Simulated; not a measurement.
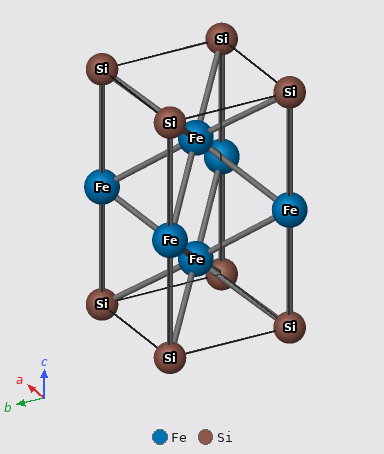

Ball-and-stick representation of a periodic structure, projected from a general direction. The wireframe shows the conventional unit cell.

Caption:

The material is Fe₃Si. Symmetry: P4/mmm (No. 123), primitive tetragonal lattice. Counting shared atoms by their share gives 3 Fe, 1 Si, or 4 atoms. The coordination, counted out to bonding distance, is Fe 9 to 10 (mean 9.3) and Si 10. Some metal-metal contacts may not be counted.

Starting structure: a structure listed in the Materials Project. Earlier steps of the study may have refined or changed the cell and positions. A calculation with the program used it as input.

At this level of theory the cell isn't at rest (stretched, at -9 GPa), so its distances can differ from those at equilibrium, the more so the softer the solid.

Run time: the PBEsol single point behind this (4 atoms in its input) needed 5.7 min of wall time on one thread of Intel Xeon at 2.5 GHz (Skylake/Cascade Lake), with a peak memory of 0.82 GiB. The host was shared, so the time is rough. The program was a development build.
